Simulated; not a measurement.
System: Cu, space group Cmcm (No. 63).

The given structure:
```
CELL_PARAMETERS angstrom
1.21846 -3.97638 0.00000
1.21846 3.97638 0.00000
0.00000 0.00000 2.47550
ATOMIC_POSITIONS crystal
Cu 0.86613 0.13387 0.75000
Cu 0.13387 0.86613 0.25000
```

Method: plane-wave DFT, no spin polarisation; energies at scaled volumes of the given cell, shape and fractions fixed, counted from the fit's minimum, third-order Birch-Murnaghan fit. Level: PBEsol.

```csv
setting,value
k mesh,11×11×11
occupations,Fermi–Dirac
smearing width,0.05 eV
potentials,built-in PAW
wave cutoff,420 eV
density cutoff,1680 eV
```

What does the calculation give for the energy and pressure against volume? The volume takes the values 11.27, 11.51, 11.75, 11.99, 12.23, 12.47, 12.71 Å³/atom.

A third-order Birch–Murnaghan fit gives V0 = 11.87 Å³/atom, B0 = 153 GPa and B′ = 5.0. The energy is 15.87 meV/atom at volume 11.27 Å³/atom and 24.86 meV/atom at 12.71 Å³/atom; the lowest computed point is at volume 11.75 Å³/atom (0.56 meV/atom), and no other minimum shows. The pressure falls from 8.97 GPa at volume 11.27 Å³/atom to −8.83 GPa at 12.71 Å³/atom, and changes sign near 11.87 Å³/atom.

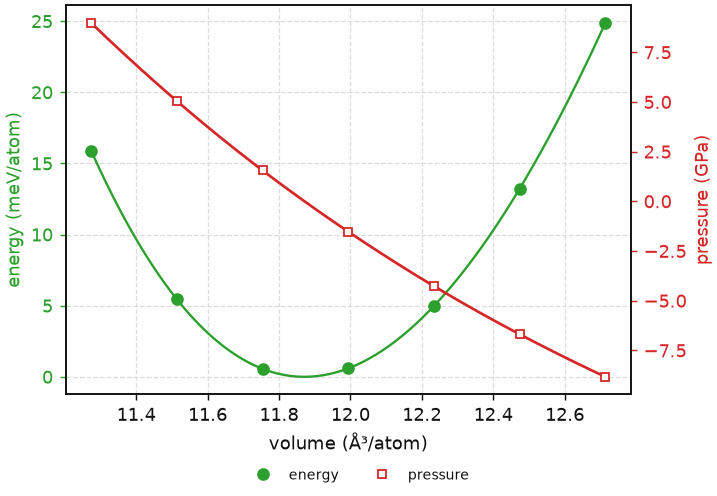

Keep in mind: shape and atomic fractions are frozen while scaling, which makes layered, chain and framework solids too stiff.

Run time: the PBEsol equation of state behind this (2 atoms in its input) took 68 s of wall time on 2 threads of AMD EPYC (Zen 3). The host was shared, so the time is rough. The program was a development build.
